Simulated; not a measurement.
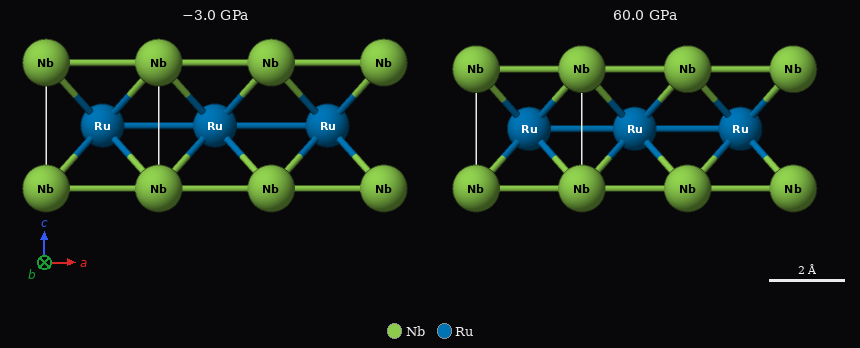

Solid NbRu (set up in P4/mmm), relaxed (cell and atoms) at several target pressures. The picture shows the first and the last member. The picture is a ball-and-stick view of the cell of the calculation, repeated 3 × 1 × 1 with one cell outlined, seen along the b axis.

Computed with an electronic-structure code: DFT PBEsol, scalar-relativistic, plane waves, PAW. Set-up: plane-wave cutoff 420 eV; k-point mesh 14 × 14 × 12 at −3.0 to 30.0, 14 × 14 × 14 at 60.0 GPa; occupations gaussian; smearing width 0.1 eV; no spin polarisation; cell and atoms relaxed; force threshold 0.008 eV/Å.

```tsv
pressure (GPa)	volume (Å³/atom)	a (Å)	c (Å)
−3.0	15.666	3.037	3.396
0.0	15.479	3.025	3.382
3.0	15.303	3.014	3.369
8.0	?	?	?
15.0	14.686	2.972	3.325
30.0	14.059	2.924	3.288
60.0	13.102	2.853	3.219
```

**One row is withheld. What does the calculation give there?**

Murnaghan's form V = V₀(1 + B′P/B₀)^(−1/B′), with V₀ = 15.479 Å³ from the row at zero pressure, fits the other rows with B₀ = 258 GPa and B′ = 3.80 (largest miss 0.002 Å³). At 8.0 GPa it gives 15.479 × (1 + 3.80 × 8.0/258)^(−1/3.80) = 15.032 Å³ per atom. The calculation gives 15.030 Å³/atom (a = 2.996 Å, c = 3.350 Å). The estimate is 0.002 Å³/atom too high. From the first member to the last: Nb–Nb 3.037 → 2.853 Å, Ru–Ru 3.037 → 2.853 Å, Nb–Nb 3.396 → 3.219 Å.

The whole series:

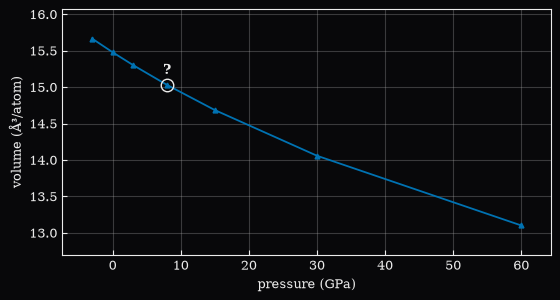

Whether another phase lies lower wasn't checked.

Cost: 7 of the runs behind this (inputs of 2 atoms) needed 31 to 45 s of wall time each (median 37 s), on one thread of Arm Neoverse V1 or Arm Neoverse V2. For example: PBEsol cell relaxation, 37 s. Launch command of the longest: `dft run input.yaml --threads 1 --pin off --max-ram 2560MiB --backend cpu --events-out ev --progress --plain --runs-dir out`. The hosts were shared with other jobs. The program was a development build.
